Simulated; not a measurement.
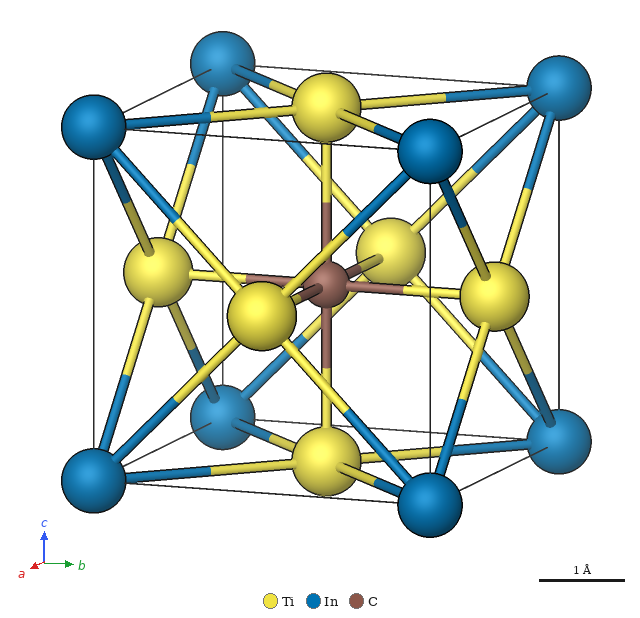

View slightly off an axis, drawn as a ball-and-stick model. Atoms at the boundary of the conventional unit cell (the box) are drawn once for each face, edge or corner they touch. Cell: a = 4.25 Å, b = 4.25 Å, c = 4.25 Å, α = 90.00°, β = 90.00°, γ = 90.00°.

Provenance: a structure listed in the Materials Project. Earlier steps of the study may have refined or changed the cell and positions. It was run through an electronic-structure code as a DFT input.

> What can be read from this drawing?

The solid is Ti$_{3}$InC. Space group: Pm-3m (No. 221). Lattice: primitive cubic. Type of structure: cubic antiperovskite. Content of the cell: 3 Ti, 1 In, 1 C (Z = 1). Ti is surrounded by four In and two C in a distorted octahedral arrangement (about 3.0 Å to In, 2.1 Å to C). Each In atom has twelve Ti in a cuboctahedral arrangement at about 3.0 Å around it. C is surrounded by six Ti in an octahedral arrangement at about 2.1 Å. Some metal-metal contacts may not be counted. The bonds build a three-dimensional framework.

Run with DFT PBE, scalar-relativistic, plane waves, PAW and these settings: plane-wave cutoff 420 eV, k-points on an 8×8×8 grid, Gaussian smearing of 0.1 eV, no spin polarisation.

> Metal or not?

No gap: in this calculation bands cross the Fermi level.

> List the Bader charges.

Ti +1.19 e; In -1.33 e; C -2.24 e.

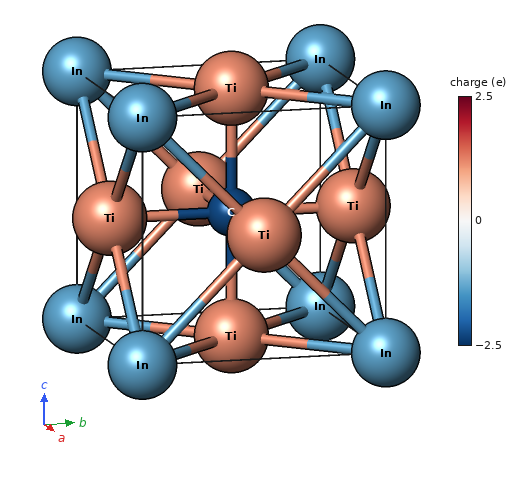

The atoms coloured by those charges. The run's cell of 5 atoms is drawn.

> Do the forces and the stress vanish for this geometry?

Yes. All forces vanish to within 0.01 eV/Å. The pressure is 0.0 GPa, close to zero.

The PBE single point behind this (5 atoms in its input) took 69 s of wall time on one thread (processor not recorded). The program was a development build.
